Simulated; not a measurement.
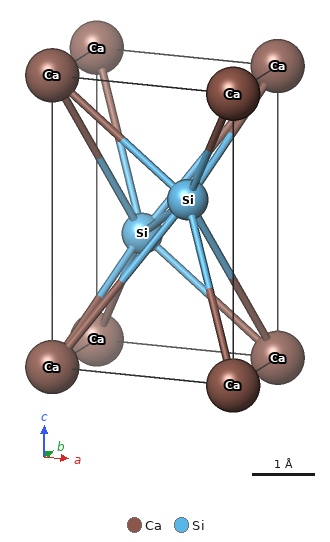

Fig. 1: The structure as given in the input (ball-and-stick view of the cell of the calculation, seen slightly off an axis).

Phonon calculation, with input and output: CaSi2 (part 1 of 2)

CaSi2 (P-3m1, 3 atoms in the cell), computed with DFT PBEsol, scalar-relativistic, plane waves, PAW, no spin polarisation.

The structure derives from an entry of the Crystallography Open Database. It belongs to a series of runs on one base structure; here: response run with fd0.1.

## Input
```yaml
crystal:
  lattice:
    - [3.8806115608, 0.0, 0.0]
    - [-1.9403057804, 3.3607081938, 0.0]
    - [0.0, 0.0, 4.7760512092]
  atoms:
    - { symbol: Ca, position: [0.0, 0.0, 0.0] }
    - { symbol: Si, position: [0.3333333333, 0.6666666667, 0.4157766857] }
    - { symbol: Si, position: [0.6666666667, 0.3333333333, 0.5842233143] }
basis:
  ecutwfc: 420
kpoints:
  mp_grid: { grid: [12, 12, 10] }
hamiltonian:
  xc: pbesol
scf:
  occupations: { method: fermi_dirac, width: 0.15 }
output:
  eigenvalues: true
phonons:
  method: fd
  amplitude: 0.1
  supercell: [1, 1, 1]
  dielectric: false
```

Run as:
```bash
dft run input.yaml --threads 1 --pin off --max-ram 2560MiB --backend cpu --events-out ev --progress --plain --runs-dir out
```

## The program's output
```
band count auto-derived: 14 (N_el = 18.0; filled up to band 9; 13 by the electrons, moments and atoms)
Engine: dft, aarch64-unknown-linux-gnu
Pseudopotentials: kind: paw
Pseudopotential: Ca, paw, valence charge 10, recommended cutoff 420 eV (normal), Ca.paw
Pseudopotential: Si, paw, valence charge 4, recommended cutoff 420 eV (normal), Si.paw
Functional definition: PBEsol
  exchange = pbesol_x
  correlation = pbesol_c
Crystal: 3 atoms, lattice volume = 62.287 Å³
Basis set: ecut = 420 eV, 1263 PW (Γ), exchange–correlation on 54×54×64 points (8 copies of the dense FFT grid, shifted against one another)
Bands: 14, of which v1, the nominal top of the filled ones, is band 9 counted from 1 (8 counted from 0)
Symmetry: 12 space group operations
k-points: 162 of 1440
Non-local potential: Ca, projectors of the file, l = 0: 3, l = 1: 2, l = 2: 2
Non-local potential: Si, projectors of the file, l = 0: 2, l = 1: 2, l = 2: 2
PAW form: soft (Blöchl's): semilocal exchange-correlation on the pseudo side does not see the compensation charge
PAW frozen core: Ca, regenerated for the run's functional, and the local potential with it (the file was generated under x = pbe(κ = 0.804, μ = 0.2195149727645171), c = pbe(β = 0.06672455060314922))
PAW frozen core: Si, regenerated for the run's functional, and the local potential with it (the file was generated under x = pbe(κ = 0.804, μ = 0.2195149727645171), c = pbe(β = 0.06672455060314922))
PAW one-centre angular grid: Ca, 110 points (default); XC on 64 Gauss nodes
PAW one-centre angular grid: Si, 110 points (default); XC on 64 Gauss nodes
Initial density: superposition of atomic densities (neutral atoms: chi_scale 0, normalization atom), corrected by the library's trained network
Initial wavefunctions: pseudopotential atomic-orbital guess
Functional: x = pbesol(κ = 0.804, μ = 0.12345679012345678), c = pbesol(β = 0.046)
SCF iter   1: F=—  HF=-3037.975532 eV  |F-HF|=—  |Δ(HF+E_count)|=         —  Δρ=4.78e-3  dr2=1.97e-2  ethr=1.77e-3  ⟨swp⟩=7.0  Hψ=15814  notcnv=0
preconditioner: auto → none  [metal: Δε(μ)=0.027 eV  Ē_g=7.381 eV  σ=0.150 eV  W_gap=0.04  n_scr=8 (ndim 8)  ℏωp=14.9 eV  f_vac=0.000  D(μ)=0.65/eV (n_scr^D=2)  sad-step TF]
SCF iter   2: F=—  HF=-3037.971890 eV  |F-HF|=—  |Δ(HF+E_count)|=   3.64e-3  Δρ=2.93e-3  dr2=8.61e-3  ethr=1.09e-4  ⟨swp⟩=1.0  Hψ=3564  notcnv=0
SCF iter   3: F=—  HF=-3037.970204 eV  |F-HF|=—  |Δ(HF+E_count)|=   1.69e-3  Δρ=9.96e-4  dr2=1.97e-3  ethr=4.78e-5  ⟨swp⟩=2.0  Hψ=3109  notcnv=0
SCF iter   4: F=—  HF=-3037.969559 eV  |F-HF|=—  |Δ(HF+E_count)|=   6.45e-4  Δρ=2.54e-4  dr2=9.10e-5  ethr=1.09e-5  ⟨swp⟩=2.1  Hψ=2946  notcnv=0
SCF iter   5: F=—  HF=-3037.969511 eV  |F-HF|=—  |Δ(HF+E_count)|=   4.79e-5  Δρ=7.35e-5  dr2=9.97e-6  ethr=5.06e-7  ⟨swp⟩=2.4  Hψ=3497  notcnv=0
SCF iter   6: F=—  HF=-3037.969508 eV  |F-HF|=—  |Δ(HF+E_count)|=   2.81e-6  Δρ=3.02e-5  dr2=1.85e-6  ethr=5.54e-8  ⟨swp⟩=2.1  Hψ=2655  notcnv=0
SCF iter   7: F=—  HF=-3037.969508 eV  |F-HF|=—  |Δ(HF+E_count)|=   6.93e-7  Δρ=4.34e-6  dr2=3.14e-8  ethr=1.03e-8  ⟨swp⟩=2.0  Hψ=2817  notcnv=0
SCF iter   8: F=-3037.969507 eV  HF=-3037.969507 eV  |F-HF|=1.67e-10  |Δ(HF+E_count)|=   9.25e-9  Δρ=4.17e-7  dr2=2.28e-10  ethr=5.56e-12  ⟨swp⟩=3.2  Hψ=9329  notcnv=0
SCF 1 converged in 8 iterations: F = -3037.969507 eV  dr2 = 2.28e-10
  greatest PAW one-centre occupation: 0.995 electrons in one spin orbital (limit 2), on the Ca atom at site 0 (counted from 0), in its partial waves of l = 0
Symmetry: 2 space group operations
k-points: 398 of 1440 (time reversal used)
Initial density: handed on by an earlier stage of this run
Initial wavefunctions: those handed on with the density
iter 1 solved again at ethr=1.41e-4 eV; its pass at ethr=3.10e-3 eV (dr2=2.54e-2 eV) is discarded
SCF iter   1: F=—  HF=-3037.959870 eV  |F-HF|=—  |Δ(HF+E_count)|=         —  Δρ=4.28e-3  dr2=2.57e-2  ethr=1.41e-4  ⟨swp⟩=1.0  Hψ=46402  notcnv=0
preconditioner: auto → none  [metal: Δε(μ)=0.017 eV  Ē_g=7.411 eV  σ=0.150 eV  W_gap=0.03  n_scr=8 (ndim 8)  ℏωp=14.9 eV  f_vac=0.000  D(μ)=0.68/eV (n_scr^D=2)]
SCF iter   2: F=—  HF=-3037.953396 eV  |F-HF|=—  |Δ(HF+E_count)|=   6.47e-3  Δρ=2.14e-3  dr2=4.37e-3  ethr=1.41e-4  ⟨swp⟩=2.1  Hψ=8798  notcnv=0
SCF iter   3: F=—  HF=-3037.952266 eV  |F-HF|=—  |Δ(HF+E_count)|=   1.13e-3  Δρ=1.04e-3  dr2=2.82e-4  ethr=2.43e-5  ⟨swp⟩=2.4  Hψ=8026  notcnv=0
SCF iter   4: F=—  HF=-3037.952263 eV  |F-HF|=—  |Δ(HF+E_count)|=   3.52e-6  Δρ=2.80e-4  dr2=2.01e-5  ethr=1.57e-6  ⟨swp⟩=2.1  Hψ=8953  notcnv=0
SCF iter   5: F=—  HF=-3037.952275 eV  |F-HF|=—  |Δ(HF+E_count)|=   1.24e-5  Δρ=4.08e-5  dr2=5.20e-7  ethr=1.12e-7  ⟨swp⟩=2.6  Hψ=8947  notcnv=0
SCF iter   6: F=—  HF=-3037.952274 eV  |F-HF|=—  |Δ(HF+E_count)|=   5.00e-7  Δρ=1.02e-5  dr2=1.41e-7  ethr=2.89e-9  ⟨swp⟩=2.8  Hψ=10139  notcnv=0
SCF iter   7: F=—  HF=-3037.952274 eV  |F-HF|=—  |Δ(HF+E_count)|=   2.69e-8  Δρ=2.26e-6  dr2=3.81e-9  ethr=7.82e-10  ⟨swp⟩=2.3  Hψ=8040  notcnv=0
SCF iter   8: F=-3037.952274 eV  HF=-3037.952274 eV  |F-HF|=5.18e-11  |Δ(HF+E_count)|=  1.88e-10  Δρ=4.95e-7  dr2=7.38e-11  ethr=1.00e-12  ⟨swp⟩=2.9  Hψ=22134  notcnv=0
SCF 2 converged in 8 iterations: F = -3037.952274 eV  dr2 = 7.38e-11
iter 1 solved again at ethr=6.80e-5 eV; its pass at ethr=3.10e-3 eV (dr2=1.22e-2 eV) is discarded
SCF iter   1: F=—  HF=-3037.926467 eV  |F-HF|=—  |Δ(HF+E_count)|=         —  Δρ=4.10e-3  dr2=1.29e-2  ethr=6.80e-5  ⟨swp⟩=1.1  Hψ=40043  notcnv=0
preconditioner: auto → none  [metal: Δε(μ)=0.002 eV  Ē_g=7.467 eV  σ=0.150 eV  W_gap=0.00  n_scr=8 (ndim 8)  ℏωp=14.9 eV  f_vac=0.000  D(μ)=0.79/eV (n_scr^D=2)]
SCF iter   2: F=—  HF=-3037.922786 eV  |F-HF|=—  |Δ(HF+E_count)|=   3.68e-3  Δρ=1.64e-3  dr2=1.32e-3  ethr=6.80e-5  ⟨swp⟩=2.0  Hψ=7205  notcnv=0
SCF iter   3: F=—  HF=-3037.922605 eV  |F-HF|=—  |Δ(HF+E_count)|=   1.80e-4  Δρ=6.60e-4  dr2=2.90e-4  ethr=7.33e-6  ⟨swp⟩=2.5  Hψ=8315  notcnv=0
SCF iter   4: F=—  HF=-3037.922550 eV  |F-HF|=—  |Δ(HF+E_count)|=   5.53e-5  Δρ=1.87e-4  dr2=2.15e-5  ethr=1.61e-6  ⟨swp⟩=2.4  Hψ=8049  notcnv=0
SCF iter   5: F=—  HF=-3037.922522 eV  |F-HF|=—  |Δ(HF+E_count)|=   2.86e-5  Δρ=2.86e-5  dr2=5.90e-7  ethr=1.20e-7  ⟨swp⟩=2.3  Hψ=7527  notcnv=0
SCF iter   6: F=—  HF=-3037.922522 eV  |F-HF|=—  |Δ(HF+E_count)|=   6.79e-8  Δρ=1.19e-5  dr2=9.72e-8  ethr=3.28e-9  ⟨swp⟩=2.4  Hψ=8750  notcnv=0
SCF iter   7: F=—  HF=-3037.922522 eV  |F-HF|=—  |Δ(HF+E_count)|=   7.44e-9  Δρ=4.33e-6  dr2=8.07e-9  ethr=5.40e-10  ⟨swp⟩=2.6  Hψ=7672  notcnv=0
SCF iter   8: F=—  HF=-3037.922522 eV  |F-HF|=—  |Δ(HF+E_count)|=  9.19e-10  Δρ=8.03e-7  dr2=2.68e-10  ethr=4.48e-11  ⟨swp⟩=2.4  Hψ=8845  notcnv=0
SCF iter   9: F=-3037.922522 eV  HF=-3037.922522 eV  |F-HF|=4.55e-13  |Δ(HF+E_count)|=  7.59e-11  Δρ=1.10e-7  dr2=4.68e-12  ethr=1.00e-12  ⟨swp⟩=4.0  Hψ=17425  notcnv=0
SCF 3 converged in 9 iterations: F = -3037.922522 eV  dr2 = 4.68e-12
iter 1 solved again at ethr=3.84e-6 eV; its pass at ethr=3.10e-3 eV (dr2=6.91e-4 eV) is discarded
SCF iter   1: F=—  HF=-3037.928274 eV  |F-HF|=—  |Δ(HF+E_count)|=         —  Δρ=9.89e-4  dr2=7.72e-4  ethr=3.84e-6  ⟨swp⟩=1.9  Hψ=38800  notcnv=0
preconditioner: auto → none  [metal: Δε(μ)=0.010 eV  Ē_g=7.370 eV  σ=0.150 eV  W_gap=0.02  n_scr=8 (ndim 8)  ℏωp=14.9 eV  f_vac=0.000  D(μ)=0.61/eV (n_scr^D=2)]
SCF iter   2: F=—  HF=-3037.928040 eV  |F-HF|=—  |Δ(HF+E_count)|=   2.34e-4  Δρ=3.69e-4  dr2=5.73e-5  ethr=3.84e-6  ⟨swp⟩=2.0  Hψ=7353  notcnv=0
SCF iter   3: F=—  HF=-3037.928035 eV  |F-HF|=—  |Δ(HF+E_count)|=   5.19e-6  Δρ=1.39e-4  dr2=1.10e-5  ethr=3.18e-7  ⟨swp⟩=2.1  Hψ=7403  notcnv=0
SCF iter   4: F=—  HF=-3037.928035 eV  |F-HF|=—  |Δ(HF+E_count)|=   2.77e-7  Δρ=5.40e-5  dr2=1.40e-6  ethr=6.13e-8  ⟨swp⟩=2.4  Hψ=8565  notcnv=0
SCF iter   5: F=—  HF=-3037.928034 eV  |F-HF|=—  |Δ(HF+E_count)|=   1.07e-6  Δρ=1.31e-5  dr2=7.14e-8  ethr=7.77e-9  ⟨swp⟩=2.5  Hψ=8131  notcnv=0
SCF iter   6: F=—  HF=-3037.928034 eV  |F-HF|=—  |Δ(HF+E_count)|=   3.17e-9  Δρ=3.27e-6  dr2=8.87e-9  ethr=3.97e-10  ⟨swp⟩=2.5  Hψ=8977  notcnv=0
SCF iter   7: F=—  HF=-3037.928034 eV  |F-HF|=—  |Δ(HF+E_count)|=   1.54e-9  Δρ=6.47e-7  dr2=1.26e-10  ethr=4.93e-11  ⟨swp⟩=2.1  Hψ=7116  notcnv=0
SCF iter   8: F=-3037.928034 eV  HF=-3037.928034 eV  |F-HF|=9.09e-13  |Δ(HF+E_count)|=  3.37e-11  Δρ=1.68e-7  dr2=8.65e-12  ethr=1.00e-12  ⟨swp⟩=4.0  Hψ=17667  notcnv=0
SCF 4 converged in 8 iterations: F = -3037.928034 eV  dr2 = 8.65e-12
the harmonic batch is solved at displacements of 0.025 Å and a dr2 threshold of 1.0e-9 eV too, to whose constants those of the typed 0.1 Å and 1.0e-9 eV are held (scf.occupations.method, Limitations)
SCF iter   1: F=—  HF=-3037.975532 eV  |F-HF|=—  |Δ(HF+E_count)|=         —  Δρ=4.78e-3  dr2=1.97e-2  ethr=1.77e-3  ⟨swp⟩=7.0  Hψ=15814  notcnv=0
SCF iter   2: F=—  HF=-3037.971890 eV  |F-HF|=—  |Δ(HF+E_count)|=   3.64e-3  Δρ=2.93e-3  dr2=8.61e-3  ethr=1.09e-4  ⟨swp⟩=1.0  Hψ=3564  notcnv=0
SCF iter   3: F=—  HF=-3037.970204 eV  |F-HF|=—  |Δ(HF+E_count)|=   1.69e-3  Δρ=9.96e-4  dr2=1.97e-3  ethr=4.78e-5  ⟨swp⟩=2.0  Hψ=3109  notcnv=0
SCF iter   4: F=—  HF=-3037.969559 eV  |F-HF|=—  |Δ(HF+E_count)|=   6.45e-4  Δρ=2.54e-4  dr2=9.10e-5  ethr=1.09e-5  ⟨swp⟩=2.1  Hψ=2946  notcnv=0
SCF iter   5: F=—  HF=-3037.969511 eV  |F-HF|=—  |Δ(HF+E_count)|=   4.79e-5  Δρ=7.35e-5  dr2=9.97e-6  ethr=5.06e-7  ⟨swp⟩=2.4  Hψ=3497  notcnv=0
SCF iter   6: F=—  HF=-3037.969508 eV  |F-HF|=—  |Δ(HF+E_count)|=   2.81e-6  Δρ=3.02e-5  dr2=1.85e-6  ethr=5.54e-8  ⟨swp⟩=2.1  Hψ=2655  notcnv=0
SCF iter   7: F=—  HF=-3037.969508 eV  |F-HF|=—  |Δ(HF+E_count)|=   6.93e-7  Δρ=4.34e-6  dr2=3.14e-8  ethr=1.03e-8  ⟨swp⟩=2.0  Hψ=2817  notcnv=0
SCF iter   8: F=-3037.969507 eV  HF=-3037.969507 eV  |F-HF|=1.67e-10  |Δ(HF+E_count)|=   9.25e-9  Δρ=4.17e-7  dr2=2.28e-10  ethr=5.56e-12  ⟨swp⟩=3.2  Hψ=9329  notcnv=0
SCF 5 converged in 8 iterations: F = -3037.969507 eV  dr2 = 2.28e-10
Initial wavefunctions: pseudopotential atomic-orbital guess (no wavefunctions were taken with the density)
iter 1 solved again at ethr=8.87e-6 eV; its pass at ethr=3.10e-3 eV (dr2=1.60e-3 eV) is discarded
SCF iter   1: F=—  HF=-3037.968934 eV  |F-HF|=—  |Δ(HF+E_count)|=         —  Δρ=1.07e-3  dr2=1.61e-3  ethr=8.87e-6  ⟨swp⟩=2.2  Hψ=49494  notcnv=0
preconditioner: auto → none  [metal: Δε(μ)=0.016 eV  Ē_g=7.415 eV  σ=0.150 eV  W_gap=0.03  n_scr=8 (ndim 8)  ℏωp=14.9 eV  f_vac=0.000  D(μ)=0.68/eV (n_scr^D=2)]
SCF iter   2: F=—  HF=-3037.968531 eV  |F-HF|=—  |Δ(HF+E_count)|=   4.03e-4  Δρ=5.38e-4  dr2=2.73e-4  ethr=8.87e-6  ⟨swp⟩=2.1  Hψ=8808  notcnv=0
SCF iter   3: F=—  HF=-3037.968461 eV  |F-HF|=—  |Δ(HF+E_count)|=   7.01e-5  Δρ=2.60e-4  dr2=1.77e-5  ethr=1.51e-6  ⟨swp⟩=2.4  Hψ=8034  notcnv=0
SCF iter   4: F=—  HF=-3037.968441 eV  |F-HF|=—  |Δ(HF+E_count)|=   1.95e-5  Δρ=7.01e-5  dr2=1.25e-6  ethr=9.85e-8  ⟨swp⟩=2.1  Hψ=8978  notcnv=0
SCF iter   5: F=—  HF=-3037.968442 eV  |F-HF|=—  |Δ(HF+E_count)|=   2.11e-7  Δρ=1.01e-5  dr2=2.78e-8  ethr=6.95e-9  ⟨swp⟩=2.6  Hψ=9002  notcnv=0
SCF iter   6: F=—  HF=-3037.968442 eV  |F-HF|=—  |Δ(HF+E_count)|=   2.69e-8  Δρ=1.46e-6  dr2=8.66e-10  ethr=1.55e-10  ⟨swp⟩=2.3  Hψ=9267  notcnv=0
SCF iter   7: F=-3037.968442 eV  HF=-3037.968442 eV  |F-HF|=4.68e-11  |Δ(HF+E_count)|=  3.76e-10  Δρ=2.17e-7  dr2=6.44e-11  ethr=1.00e-12  ⟨swp⟩=4.8  Hψ=18782  notcnv=0
SCF 6 converged in 7 iterations: F = -3037.968442 eV  dr2 = 6.44e-11
iter 1 solved again at ethr=4.71e-6 eV; its pass at ethr=3.10e-3 eV (dr2=8.48e-4 eV) is discarded
```

Time and hardware: the run behind this took 5.5 min on one thread of Arm Neoverse V1, with a peak memory of 0.69 GiB. The host was shared, so the time is rough. The program was a development build.
